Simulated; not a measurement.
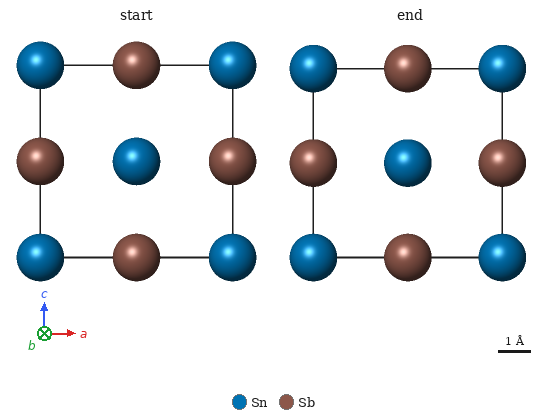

The structure of solid SnSb (set up in Fm-3m) before (left) and after (right) a relaxation, at one scale.

Style: spheres-only. Shown: the conventional cell (4 times the calculation's cell), along the b axis. Lengths and directions refer to the drawn axes.

Case: relaxed again under DFT PBEsol, scalar-relativistic, plane waves, PAW.

Method: DFT PBEsol, scalar-relativistic, plane waves, PAW.

The input:
```yaml
crystal:
  lattice:
    - [0.0, 3.0951631724, 3.0951631724]
    - [3.0951631724, 0.0, 3.0951631724]
    - [3.0951631724, 3.0951631724, 0.0]
  atoms:
    - { symbol: Sn, position: [0.0, 0.0, 0.0] }
    - { symbol: Sb, position: [0.5, 0.5, 0.5] }
basis:
  ecutwfc: 420
kpoints:
  mp_grid: { grid: [12, 12, 12] }
hamiltonian:
  xc: pbesol
scf:
  occupations: { method: gaussian, width: 0.1 }
output:
  forces: true
  stress: true
  eigenvalues: true
relax:
  adjacent_minimum: "off"
  f_tol: 0.005
  max_steps: 50
  cell: { stress_tol: 0.05 }
```

Run as
```bash
dft run input.yaml --threads 1 --pin off --max-ram 2560MiB --backend cpu --events-out ev --progress --plain --runs-dir out
```

**What changed between the two?**

The atoms keep their places relative to the cell (all moves are under 0.005 Å). Cell: a = b = c 6.190 → 6.086 Å (−1.7 %). Volume −5.0 %. Among the contacts that change: Sn1–Sb2 3.095 → 3.043 Å. The space group stays Fm-3m (No. 225). The energy falls by 13.0 meV per atom in 3 accepted moves (4 points after the start). All forces vanish by symmetry, so only the cell relaxes. The pressure goes from −2.68 to −0.01 GPa. The SCF was repeated once at an unchanged geometry on a basis and grid sized afresh for the cell, which shifted the energy by 0.3 meV per atom at most. Cost: 17 s on 1 thread of Intel(R) Xeon(R) Platinum 8375C CPU @ 2.90GHz (Ice Lake), on a shared host, peak memory 0.53 GiB.
